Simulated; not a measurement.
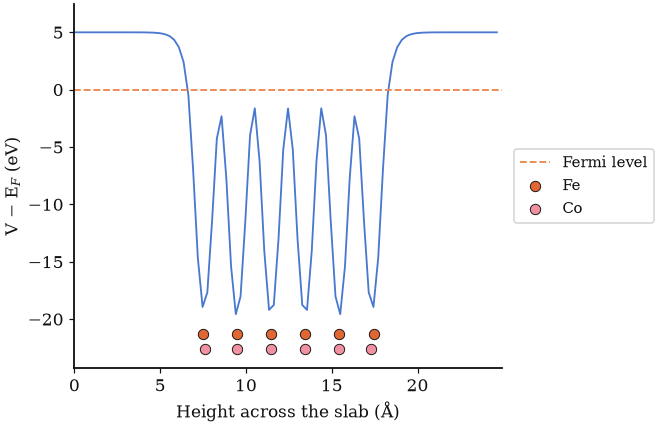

Plane-averaged electrostatic potential energy of an electron across the slab; circles at the bottom mark the heights of the atoms (positions after relaxation).

This input was run:

```
crystal:
  lattice:
    - [2.8004162579, 0.0, 0.0]
    - [0.0, 3.9603866522, 0.0]
    - [0.0, 0.0, 24.9009666305]
  atoms:
    - { symbol: Fe, position: [0.5, 0.0, 0.3011931268], spin: 2.99 }
    - { symbol: Co, position: [0.0, 0.5, 0.3011931268], spin: 1.98 }
    - { symbol: Fe, position: [0.5, 0.5, 0.3807158761], spin: 2.99 }
    - { symbol: Co, position: [0.0, 0.0, 0.3807158761], spin: 1.98 }
    - { symbol: Fe, position: [0.5, 0.0, 0.4602386254], spin: 2.99 }
    - { symbol: Co, position: [0.0, 0.5, 0.4602386254], spin: 1.98 }
    - { symbol: Fe, position: [0.5, 0.5, 0.5397613746], spin: 2.99 }
    - { symbol: Co, position: [0.0, 0.0, 0.5397613746], spin: 1.98 }
    - { symbol: Fe, position: [0.5, 0.0, 0.6192841239], spin: 2.99 }
    - { symbol: Co, position: [0.0, 0.5, 0.6192841239], spin: 1.98 }
    - { symbol: Fe, position: [0.5, 0.5, 0.6988068732], spin: 2.99 }
    - { symbol: Co, position: [0.0, 0.0, 0.6988068732], spin: 1.98 }
basis:
  ecutwfc: 420
kpoints:
  mp_grid: { grid: [12, 9, 1] }
hamiltonian:
  xc: pbesol
scf:
  occupations: { method: gaussian, width: 0.1 }
output:
  forces: true
  eigenvalues: true
  populations: true
  write_density: true
  write_potential: true
  elf: true
  volumetric_format: npy
magnetization:
  spin_polarized: true
relax:
  adjacent_minimum: "off"
  f_tol: 0.02
  max_steps: 60
efield:
  axis: 3
  dipole_correction: true
  ramp_width: 0.04
checkpoint:
  read: start.run
  write: ck
  compress: false
  write_wavefunctions: false
  write_every: 100000
```

Run as:
```bash
dft run input.yaml --threads 4 --pin off --max-ram 10240MiB --backend cpu --events-out ev --progress --plain --runs-dir out
```

Question: What is the work function?

Answer: The work function is 4.99 eV, the same on both faces. The two vacuum levels agree, so the slab has no net dipole along its normal.

Question: How thick are slab and vacuum?

Answer: The outermost atoms are 10.0 Å apart, which leaves 14.9 Å of vacuum in a cell 24.9 Å high.

Run time: the PBEsol relaxation behind this (12 atoms in its input) took 8.6 min of wall time on 4 threads of Arm Neoverse V2, with a peak memory of 2.3 GiB. The host was shared, so the time is rough. The program was a development build.
